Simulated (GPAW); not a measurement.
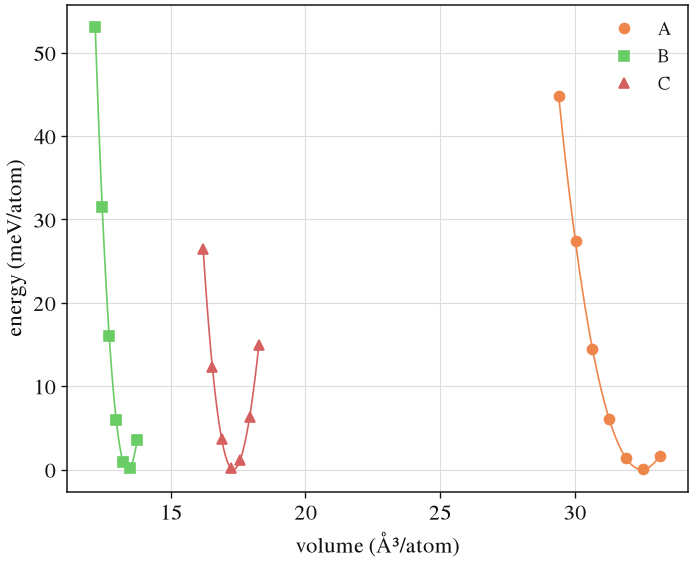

The plot gives the computed energy against volume, with one curve for each compound, for CdO, ScS and SnTe (all in space group Fm-3m (No. 225)). The labels are replaced by letters.

Calculation (GPAW 26.7.0): PAW DFT in plane waves, on a grid or in atomic orbitals, no spin polarisation; energies at scaled volumes of the given cell, shape and fractions fixed, counted from the fit's minimum, third-order Birch-Murnaghan fit. Level: BLYP with D4.

```tsv
setting	value
occupations	Fermi–Dirac
smearing width	0.05 eV
potentials	PAW data sets made by gpaw setup for the functional
```

**Which letter stands for which compound?**

A: SnTe; B: CdO; C: ScS.

Cost: 3 timed runs behind this (BLYP+D4 equation of state; inputs of 2 atoms) needed 45 s to 2.3 min of wall time each, on one thread of various AMD EPYC and Intel Xeon processors. The hosts were shared with other jobs.
